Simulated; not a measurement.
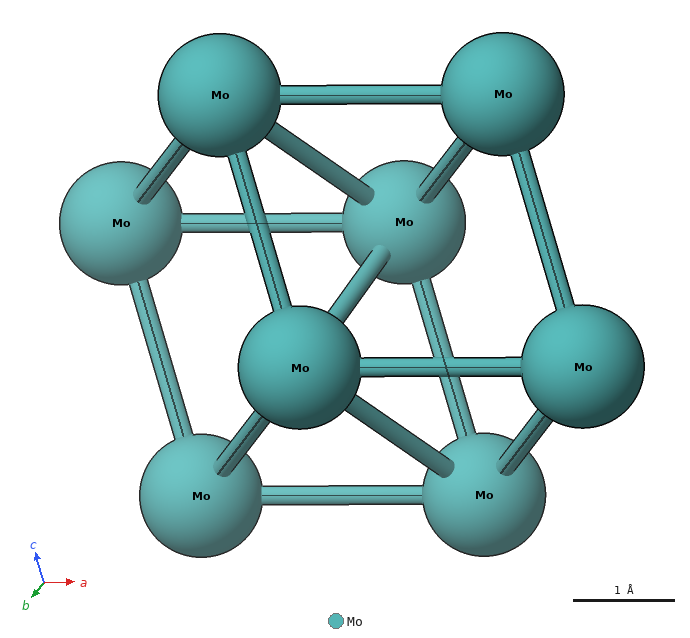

This ball-and-stick model is shown from a general direction. Atoms at the boundary of the simulation cell (the box) are drawn once for each face, edge or corner they touch.

The program read this input:
```yaml
crystal:
  lattice:
    - [-1.69668, 1.69668, 1.50816]
    - [1.69668, -1.69668, 1.50816]
    - [1.69668, 1.69668, -1.50816]
  atoms:
    - { symbol: Mo, position: [0.0, 0.0, 0.0] }
basis:
  ecutwfc: 420
kpoints:
  mp_grid: { grid: [22, 22, 22] }
hamiltonian:
  xc: pbesol
scf:
  occupations: { method: gaussian, width: 0.15 }
output:
  forces: true
  stress: true
  eigenvalues: true
```
Run as:
```sh
dft run input.yaml --threads 1 --pin off --max-ram 2560MiB --backend cpu --events-out ev --progress --plain --runs-dir out
```

Level of theory: DFT PBEsol, scalar-relativistic, plane waves, PAW. Settings were plane waves up to 420 eV, k-grid 22×22×22, Gaussian smearing of 0.15 eV, no spin polarisation.

Question: What is the band gap, if any?

Answer: No gap: in this calculation bands cross the Fermi level.

Question: What is the computed pressure?

Answer: The computed pressure is -25.2 GPa (stretched: it would shrink). The stress isn't hydrostatic: its largest component is 33.6 GPa in size.

It derives from a structure as deposited in the Crystallography Open Database. The cell was then strained or its atoms displaced on purpose. It went into a calculation with the program.

At this level of theory the run's own cell isn't at rest (stretched, at -25 GPa), so its distances can differ from those at equilibrium, the more so the softer the solid.

Run time: the PBEsol single point behind this needed 10 s of wall time on one thread of Arm Neoverse V1, with a peak memory of 0.42 GiB. The host was shared, and the program was a development build.
